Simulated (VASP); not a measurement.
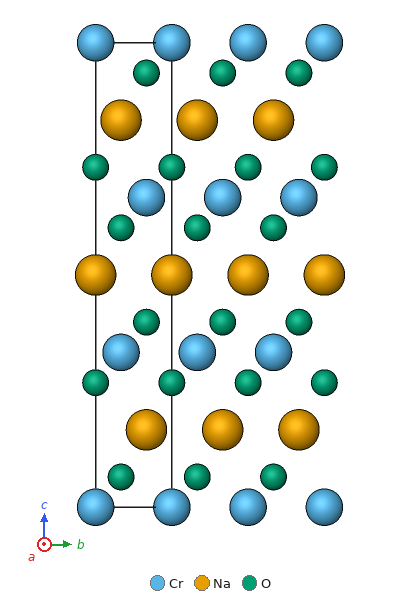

The picture looks along a close-packed row of the hexagonal mesh; c points upwards. Every atom sits on one of the three columns of the mesh; call them A, B, C in the order in which they first turn up. The sequence starts with the first layer at or above the cell's origin.

NaCrO₂: coordinates from a relaxation with VASP Kohn-Sham DFT of a periodic cell, PBE, VASP PAW PBE potentials, soft in VASP.

> Read off the stacking sequence over one period.

Cr(A) – O(B) – Na(C) – O(A) – Cr(B) – O(C) – Na(A) – O(B) – Cr(C) – O(A) – Na(B) – O(C) (twelve layers in 15.95 Å).

> How are the O layers alone stacked?

O layers alone: BACBAC, the cubic type.

> Which positions between or in the O layers do the other atoms fill?

Na: three octahedral sites; Cr: three octahedral sites, counted in one hexagonal cell.

> What short polytype symbol fits?

Polytype symbol O3, Delmas's symbol (site of Na and number of slabs in the repeat).

Heights of the layers:

```tsv
layer	atoms (column)	height (Å)	to next (Å)
1	Cr(A)	0.00	1.04
2	O(B)	1.04	1.62
3	Na(C)	2.66	1.62
4	O(A)	4.28	1.04
5	Cr(B)	5.32	1.04
6	O(C)	6.36	1.62
7	Na(A)	7.98	1.62
8	O(B)	9.59	1.04
9	Cr(C)	10.63	1.04
10	O(A)	11.67	1.62
11	Na(B)	13.29	1.62
12	O(C)	14.91	1.04
```

Timing: the PBE cell relaxation behind this (4 atoms in its input) took 23 min of wall time on one MPI rank of Intel Xeon Platinum 8488C (Sapphire Rapids). Launch command: `mpirun -np 1 vasp_std > vasp.out`. The host was shared, so the time is rough.
